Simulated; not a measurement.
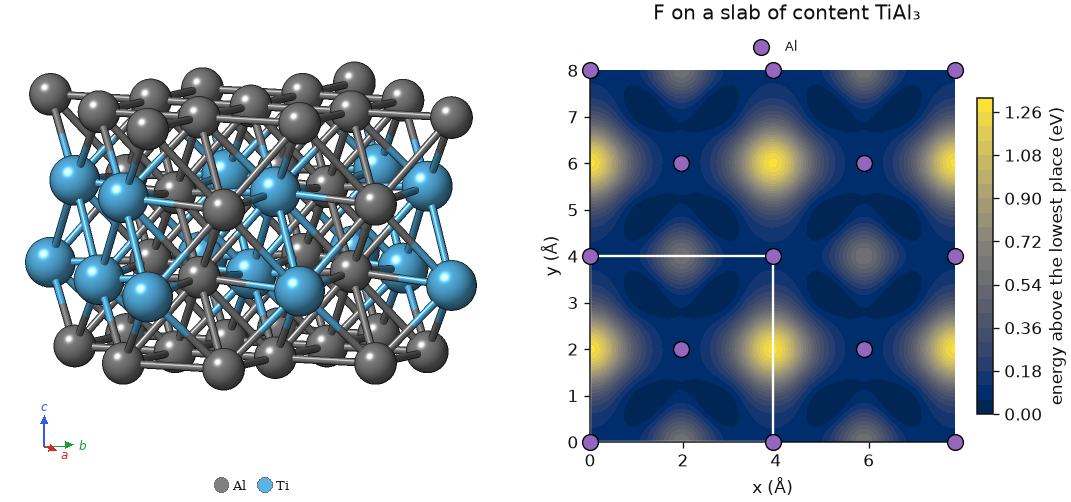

Caption: Energy of the adatom over the surface cell, seen from above for F on a slab of content TiAl₃. The map is interpolated from a 6×6 grid and repeated; circles mark the atoms within 1 Å of the top, the white lines the surface cell, whose origin is the highest atom. The clean slab (repeated in the plane, vacuum cut away) is drawn beside the plot.

The lowest grid place is (0.333, 0.167) in fractions of the surface cell, with the adatom 1.28 Å high, and (0.333, 0.833) is as low within 0.02 eV, and (0.667, 0.167) is as low within 0.02 eV; the highest is (0, 0.5), 1.28 eV above it, at a height of 1.42 Å. On top of the highest surface atom it lies 0.11 eV above the lowest place. The adsorption energy at the lowest place is −5.21 eV, counted from the clean slab and the free adsorbate.

Calculation: energy and height of an adatom over a grid of places on the top face of the given rigid slab, only its height relaxed, places count in fractions of the surface's own cell from its highest atom, energies count from the lowest place, plane waves with PAW datasets, Γ-centred k mesh. Level: PBE, no spin polarisation.

wave cutoff 420 eV; k mesh 7×7×1; occupations Gaussian; smearing width 0.1 eV; boundary dipole corrected; surface cell (1, 1).

Structure:
```
CELL_PARAMETERS angstrom
3.93330 0.00000 0.00000
0.00000 4.00770 0.00000
0.00000 0.00000 23.07470
ATOMIC_POSITIONS crystal
Al 0.50000 0.00000 0.36837
Al 0.00000 0.50000 0.36837
Ti 0.00000 0.00000 0.45052
Al 0.50000 0.50000 0.45941
Al 0.00000 0.50000 0.54248
Ti 0.50000 0.00000 0.54972
Al 0.00000 0.00000 0.63424
Al 0.50000 0.50000 0.63443
```

Limits of the calculation: no spin polarisation, a magnetic state may lie lower; xc potential rough in thin density.

Run times: 17 timed runs behind this (PBE relaxation; inputs of 8 to 9 atoms) took 13 s to 4.9 min of wall time each (median 1.8 min), on 1 to 2 threads of Intel Xeon 6975P-C (Granite Rapids) or Intel Xeon Platinum 8488C (Sapphire Rapids). Launch command of the longest: `dft run input.yaml --threads 1 --pin off --max-ram 2560MiB --backend cpu --events-out ev --progress --plain --runs-dir out`. The hosts were shared with other jobs. The program was a development build.
